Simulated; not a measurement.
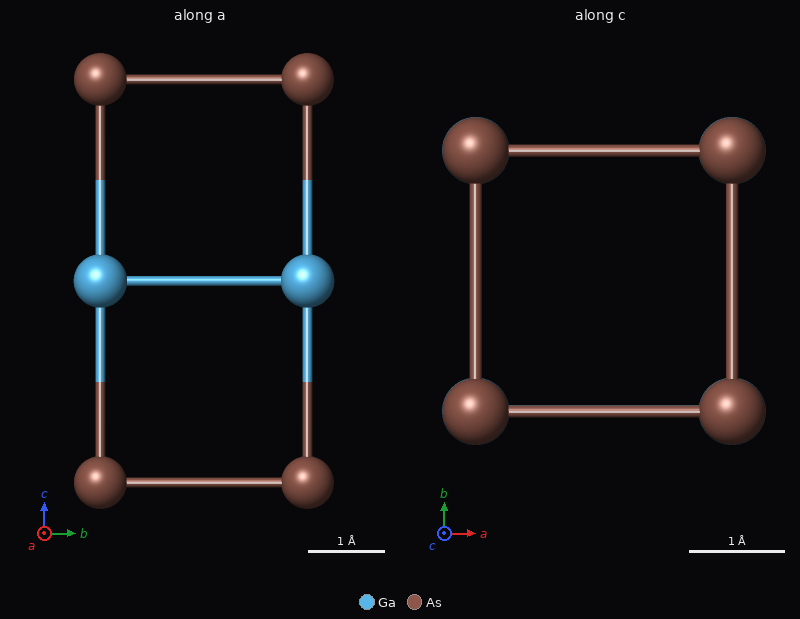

Ball-and-stick drawing of the structure, looking along the a axis and along the c axis. The unit cell is drawn as a box.

GaAs, a = 2.70 Å, b = 2.74 Å, c = 5.34 Å, α = 90.00°, β = 90.00°, γ = 90.00°.

Level of theory and settings: DFT PBE, scalar-relativistic, plane waves, PAW, plane waves up to 420 eV, k-points about 0.11 Å⁻¹ apart, Gaussian smearing of 0.15 eV, no spin polarisation.

> What is the band gap, if any?

No gap: in this calculation bands cross the Fermi level.

> Under what pressure is the structure?

The computed pressure is 1.3 GPa (compressed: it would expand). The stress isn't hydrostatic: its largest component is 3.3 GPa in size.

It goes back to a structure listed in the Materials Project. The cell was then strained or its atoms displaced on purpose. The program was used for an electronic-structure calculation on it.

The PBE single point behind this (2 atoms in its input) took 20 s of wall time on one thread of AMD EPYC 9R45 (Zen 5), with a peak memory of 1 GiB. The host was shared with other jobs. The program was a development build.
